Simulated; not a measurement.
The coordinates of a crystal:

```yaml
crystal:
  lattice:
    - [4.41281, 0.00000, 0.00000]
    - [-2.20640, 3.82160, 0.00000]
    - [0.00000, 0.00000, 21.65268]
  atoms:
    - { symbol: In, position: [0.00000, 0.00000, 0.00508] }
    - { symbol: In, position: [0.33333, 0.66667, 0.16183] }
    - { symbol: Sb, position: [0.33333, 0.66667, 0.29087] }
    - { symbol: As, position: [0.00000, 0.00000, 0.12555] }
    - { symbol: In, position: [0.66667, 0.33333, 0.33841] }
    - { symbol: In, position: [0.00000, 0.00000, 0.49516] }
    - { symbol: Sb, position: [0.00000, 0.00000, 0.62421] }
    - { symbol: As, position: [0.66667, 0.33333, 0.45888] }
    - { symbol: In, position: [0.33333, 0.66667, 0.67175] }
    - { symbol: In, position: [0.66667, 0.33333, 0.82850] }
    - { symbol: Sb, position: [0.66667, 0.33333, 0.95754] }
    - { symbol: As, position: [0.33333, 0.66667, 0.79222] }
```

Q: Before looking at a picture, describe the arrangement of atoms.

A: The material is In$_{2}$SbAs. It is rhombohedral (trigonal R), space group R3m (No. 160). In the cell are 6 In, 3 Sb, 3 As, which makes 3 formula units. Around each Sb lie four In in a tetrahedral arrangement at 2.75 to 2.79 Å. Each As atom has four In in a tetrahedral arrangement at 2.61 to 2.67 Å around it. In takes two kinds of site: 3a with three Sb and one As in a tetrahedral arrangement (2.75 Å to Sb, 2.61 Å to As); 3a with three As and one Sb in a tetrahedral arrangement (2.67 Å to As, 2.79 Å to Sb). The bonds build a three-dimensional framework.

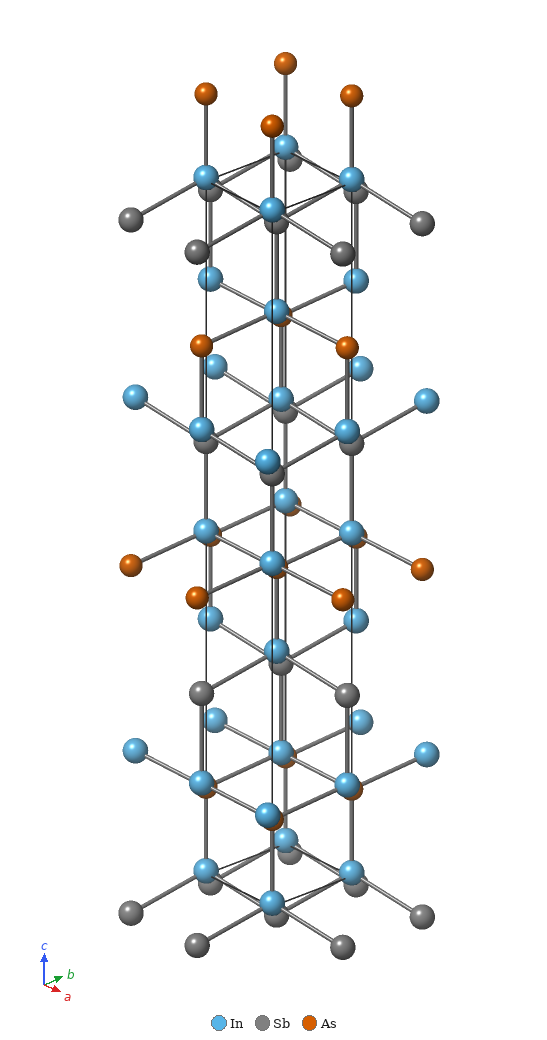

The structure above is drawn in ball-and-stick style and viewed slightly off an axis. Thin lines show the conventional unit cell, with boundary atoms drawn in all their periodic places. Atoms just outside the outline that bond to atoms inside are added. Colours: indium blue, antimony grey, arsenic orange.

It goes back to a structure listed in the Materials Project. It was relaxed with DFT LDA, scalar-relativistic, plane waves, PAW.

Timing: a run of the LDA cell relaxation behind this (4 atoms in its input) took 2.8 min of wall time on 2 threads of Arm Neoverse V2, with a peak memory of 0.84 GiB. Command: `dft run input.yaml --threads 2 --pin off --max-ram 6144MiB --backend cpu --events-out ev --progress --plain --runs-dir out`. The host was shared, so the time is rough. The program was a development build.
